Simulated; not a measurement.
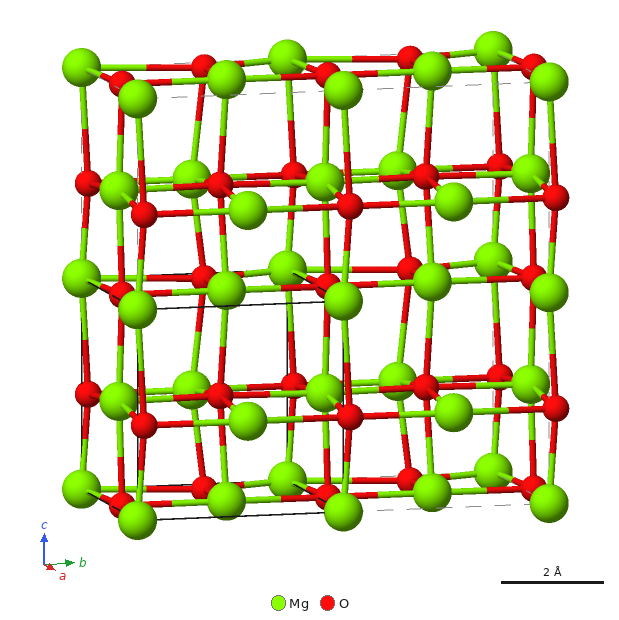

This ball-and-stick model is shown slightly off an axis. Solid lines give the unit cell, repeated here 1×2×2 times.

MgO, a = 4.21 Å, b = 4.21 Å, c = 4.21 Å, α = 90.00°, β = 90.00°, γ = 90.00°.

Setup: DFT PBEsol, scalar-relativistic, plane waves, PAW; an energy cutoff of 420 eV, a 6×6×6 sampling of the Brillouin zone, Gaussian smearing of 0.05 eV, no spin polarisation.

**What does the calculation say: metal or gapped?**

An insulator at this level, with a gap of 4.43 eV on the k-mesh (the true edges may lie between mesh points, so the gap can be somewhat smaller).

**State the hydrostatic pressure.**

The computed pressure is 7.1 GPa (compressed: it would expand). The stress isn't hydrostatic: its largest component is 9.5 GPa in size.

Starting structure: a measured structure from the Crystallography Open Database. The cell was then strained or its atoms displaced on purpose. The program was used for an electronic-structure calculation on it.

At this level of theory the cell isn't at rest (compressed, at 7 GPa and force components up to 3.0 eV/Å), so its distances can differ from those at equilibrium, the more so the softer the solid.

Run time: the PBEsol single point behind this (8 atoms in its input) needed 11 s on one thread of Intel Xeon 6975P-C (Granite Rapids), with a peak memory of 0.52 GiB. Launch command: `dft run input.yaml --threads 1 --pin off --max-ram 2560MiB --backend cpu --events-out ev --progress --plain --runs-dir out`. The host was shared with other jobs. The program was a development build.
